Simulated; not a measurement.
```
Al P
1.0
     3.81024    0.00000    0.00000
    -1.90512    3.29977    0.00000
     0.00000    0.00000    6.25406
Al P
2 2
Direct
  0.33333 0.66667 0.00007
  0.66667 0.33333 0.50007
  0.33333 0.66667 0.37493
  0.66667 0.33333 0.87493
```

Space group P6₃mc; a structure from a database of computed crystals, not necessarily the ambient phase; changed on purpose from its base cell (functional PBE, strained and moved within the space group); computed pressure about 6 GPa in this cell.

Computed with DFT PBE, scalar-relativistic, plane waves, PAW.

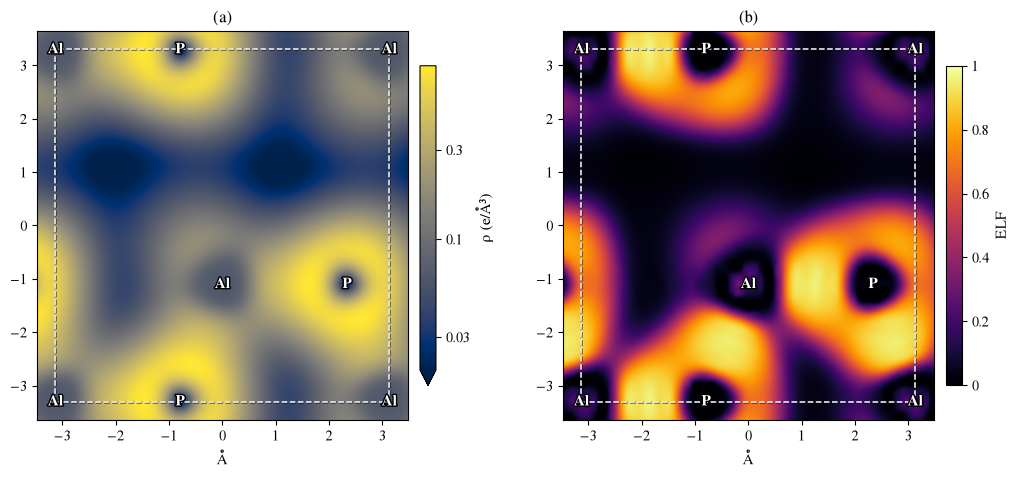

AlP. (a) valence charge density (pseudo); (b) ELF on the (110) plane of the conventional cell.

In a PAW calculation such maps are meaningful between the atoms, not at the nuclei.

Interpret the plot.

Answer.
- The plane passes through Al and P nuclei.
- Al–P (2.33 Å): ρ is about 0.54 e/Å³ halfway; the ELF peaks at about 0.95 between the atoms; a covalent bond.
- Between the atoms the lowest density in this plane is 0.02 e/Å³.

Timing: the PBE single point behind this (4 atoms in its input) took 6.2 s of wall time on one thread (processor not recorded). Launch command: `dft run input.yaml --threads 1 --pin off --max-ram 1331MiB --backend cpu --events-out ev --progress --plain --runs-dir out`. The program was a development build.
